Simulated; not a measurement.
System ZrPbO₃ (space group Pm-3m, No. 221); source of the atomic positions: the input geometry of an electronic-structure calculation (not necessarily at equilibrium).

```cif
data_structure
_symmetry_space_group_name_H-M 'Pm-3m'
_symmetry_Int_Tables_number 221
_cell_length_a 4.2089
_cell_length_b 4.2089
_cell_length_c 4.2089
_cell_angle_alpha 90.000
_cell_angle_beta 90.000
_cell_angle_gamma 90.000
_cell_volume 74.56
loop_
_atom_site_label
_atom_site_type_symbol
_atom_site_symmetry_multiplicity
_atom_site_Wyckoff_symbol
_atom_site_fract_x
_atom_site_fract_y
_atom_site_fract_z
_atom_site_occupancy
Zr1 Zr 1 a 0.00000 0.00000 0.00000 1
Pb1 Pb 1 b 0.50000 0.50000 0.50000 1
O1 O 3 d 0.50000 0.00000 0.00000 1
```

Describe how the polyhedra about Pb are linked (bonds: O–Pb below 3.3 Å).

Pb: PbO12 cuboctahedron, sharing corners with twelve neighbours and faces with six neighbours.

They form a three-dimensional framework of corner- and face-sharing cuboctahedra.

Centre to centre across a shared corner: 5.95 Å; across a shared face: 4.21 Å.

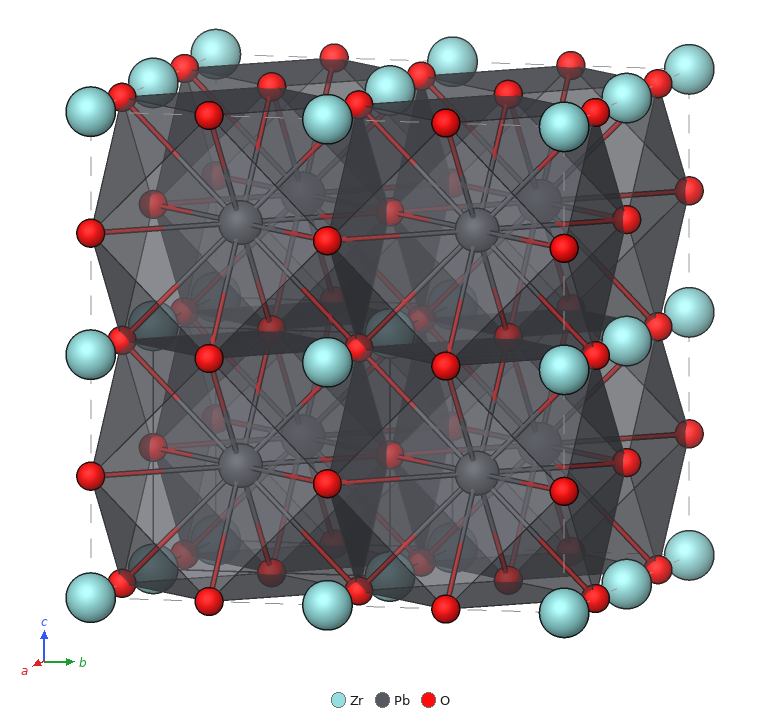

Polyhedra are drawn about Pb (bonds: O–Pb below 3.3 Å); other atoms are plain spheres.

Timing: the PBE single point behind this (5 atoms in its input) took 2.5 s of wall time on one thread (processor not recorded). The program was a development build.
